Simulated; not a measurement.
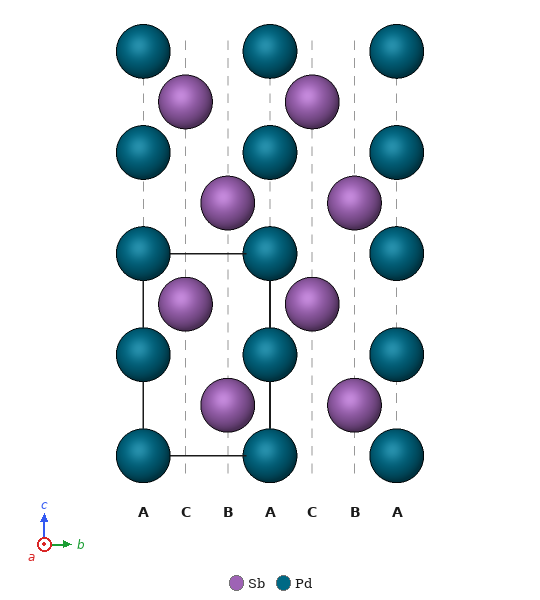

The picture looks along a close-packed row of the hexagonal mesh; c points upwards. The dashed lines mark the three columns A (0, 0), B (1/3, 2/3) and C (2/3, 1/3). The sequence starts with the first layer at or above the cell's origin.

SbPd: the end point of a relaxation with the program, DFT, r2SCAN, plane waves, PAW.

List the layers of one repeat.

Answer. Pd(A) – Sb(B) – Pd(A) – Sb(C) (four layers in 5.66 Å).

How are the Sb layers alone stacked?

Answer. Sb layers alone: BC, the hexagonal close-packed type.

Which positions between or in the Sb layers do the other atoms fill?

Answer. Pd: two octahedral sites in each hexagonal cell.

Run time: the r2SCAN relaxation behind this (4 atoms in its input) took 15 s (wall time) on 2 threads (processor not recorded). The program was a development build.
